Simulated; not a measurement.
## Electronic structure of CuO in real space

```cif
data_structure
_symmetry_space_group_name_H-M 'P 1'
_symmetry_Int_Tables_number 1
_cell_length_a 2.8955
_cell_length_b 5.0881
_cell_length_c 6.4665
_cell_angle_alpha 90.008
_cell_angle_beta 116.385
_cell_angle_gamma 90.009
_cell_volume 85.35
loop_
_atom_site_label
_atom_site_type_symbol
_atom_site_fract_x
_atom_site_fract_y
_atom_site_fract_z
_atom_site_occupancy
Cu1 Cu 0.24998 0.00000 0.24999 1
Cu2 Cu 0.74998 0.00000 0.74999 1
Cu3 Cu 0.00004 0.50000 0.50000 1
Cu4 Cu 0.50001 0.50000 0.00000 1
O1 O 0.74998 0.74973 0.25005 1
O2 O 0.24998 0.74973 0.75005 1
O3 O 0.75001 0.25027 0.24996 1
O4 O 0.25001 0.25027 0.74996 1
```

Space group Cccm (the run itself found P1).

All numbers below come from Kohn-Sham DFT of a periodic cell, PBEsol, built-in PAW.

In a PAW calculation such maps are meaningful between the atoms, not at the nuclei.

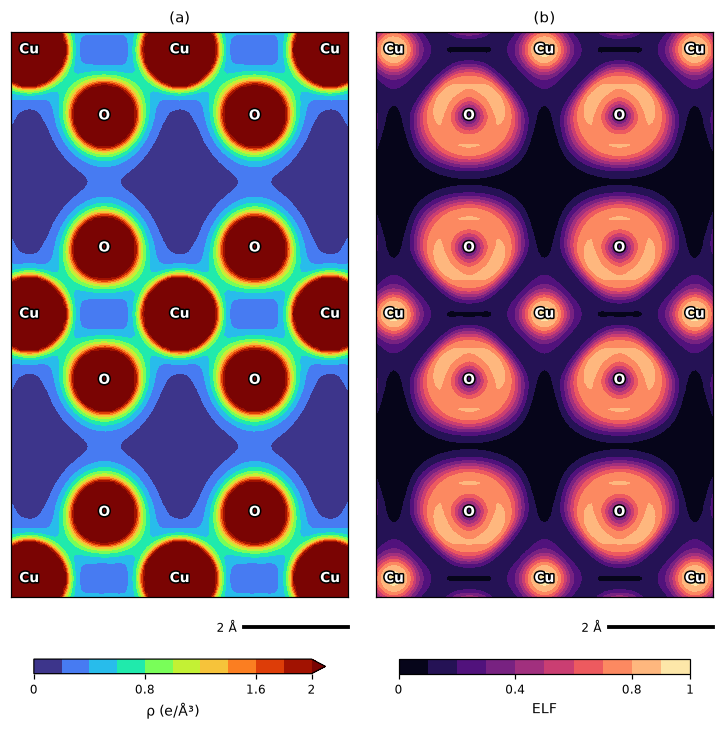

Figure 1. (a) valence pseudo-density; (b) electron localisation function on the (001) plane of the calculation cell.

**Describe what can be read from this map.**

Atoms in the plane: Cu and O.
Cu–O (1.93 Å): the density is about 0.69 e/Å³ at the midpoint; the ELF peaks at about 0.85 in the valence shell of O, 0.6 Å from its nucleus, and is about 0.20 at the midpoint (no shared electron pair shows on this line).
Between the atoms the lowest density in this plane is 0.03 e/Å³.
The features right at Cu lie inside the PAW spheres, where the map follows smoothed inner orbitals and isn't to be read closely.

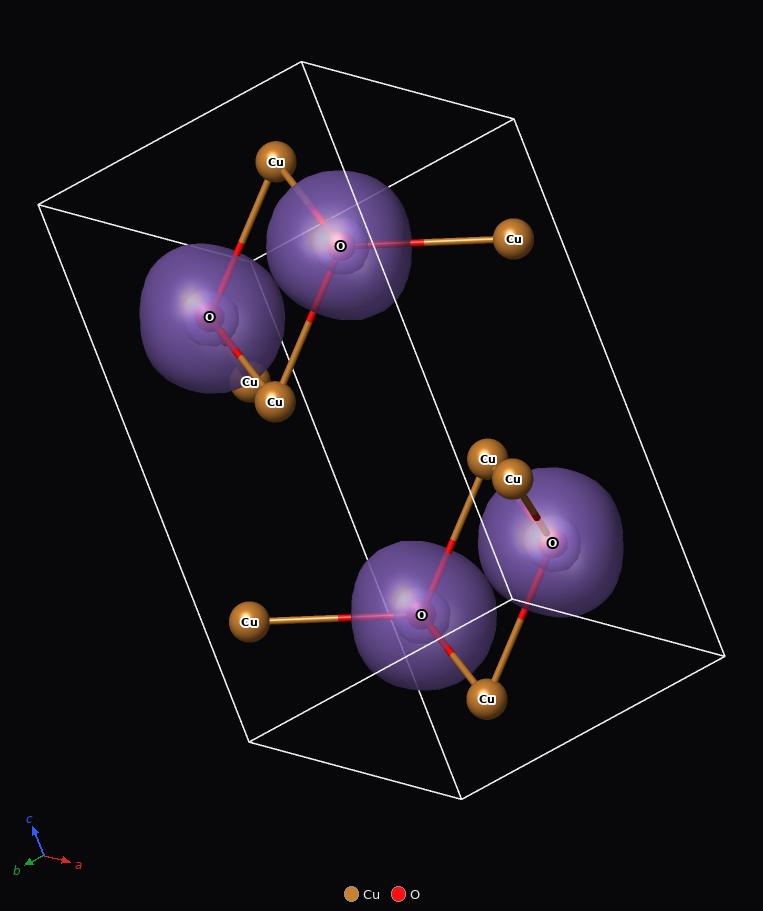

Figure 2. Isosurface of the electron localisation function at 0.65 (purple), seen at an oblique angle. Only the valence region is drawn (cores and ρ < 0.01 e/Å³ removed). Sticks mark near contacts.

**Identify the bonds, lone pairs and shells in this picture.**

The ELF exceeds this value in four regions wrapped around O (the valence shell of each), counted in one cell of 8 atoms. Any copies at cell faces, edges or corners count once.

**Metal or insulator at this level of theory?**

It has no gap at the Fermi level in this calculation; for some compounds with open d or f shells that is a failure of the functional, or of the magnetic order tried, and not a property.

Run time: a run of the PBEsol cell relaxation behind this (8 atoms in its input) took 12 min of wall time on 4 threads of Arm Neoverse N1, with a peak memory of 0.78 GiB. Launch command: `dft run input.yaml --threads 4 --pin off --max-ram 11264MiB --backend cpu --events-out ev --progress --plain --runs-dir out`. The host was shared, so the time is rough. The program was a development build.
